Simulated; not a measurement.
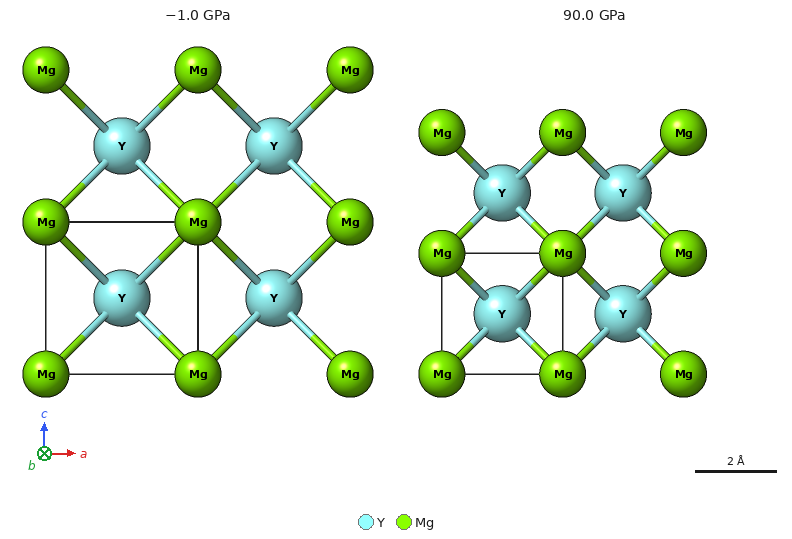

A crystal of YMg (set up in Pm-3m), relaxed (cell and atoms) at several target pressures. The picture shows the first and the last member. The picture is a ball-and-stick view of the cell of the calculation, repeated 2 × 1 × 2 with one cell outlined, seen along the b axis.

Computed with an electronic-structure code: DFT PBEsol, scalar-relativistic, plane waves, PAW. Settings: plane-wave cutoff 420 eV; k-point mesh 12 × 12 × 12 at −1.0 to 50.0, 14 × 14 × 14 at 90.0 GPa; occupations gaussian; smearing width 0.1 eV; no spin polarisation; cell and atoms relaxed; force threshold 0.008 eV/Å.

```
pressure (GPa)  volume (Å³/atom)  a (Å)
          −1.0            27.187  3.788
           0.0            26.577  3.760
           1.0            25.953  3.730
           4.0                 ?      ?
          12.0            21.748  3.517
          25.0            19.117  3.369
          50.0            16.189  3.187
          90.0            13.618  3.009
```

### Estimate the missing row from the others, and compare with the calculation.

Murnaghan's form V = V₀(1 + B′P/B₀)^(−1/B′), with V₀ = 26.577 Å³ from the row at zero pressure, fits the other rows with B₀ = 45.1 GPa and B′ = 2.86 (largest miss 0.059 Å³). At 4.0 GPa it gives 26.577 × (1 + 2.86 × 4.0/45.1)^(−1/2.86) = 24.557 Å³ per atom. The calculation gives 24.486 Å³/atom (a = 3.659 Å). The estimate is 0.071 Å³/atom too high. From the first member to the last: Y–Y 3.788 → 3.009 Å, Mg–Y 3.281 → 2.606 Å.

The whole series:

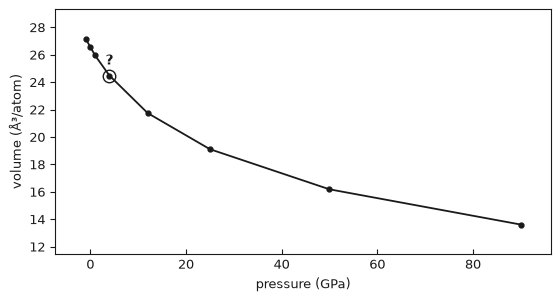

Time and hardware: 8 of the runs behind this (inputs of 2 atoms) needed 9.3 to 21 s of wall time each (median 15 s), on one thread (processor not recorded). Of these: PBEsol cell relaxation, 15 s. Launch command: `dft run input.yaml --threads 1 --pin off --max-ram 1331MiB --backend cpu --events-out ev --progress --plain --runs-dir out`. The program was a development build.
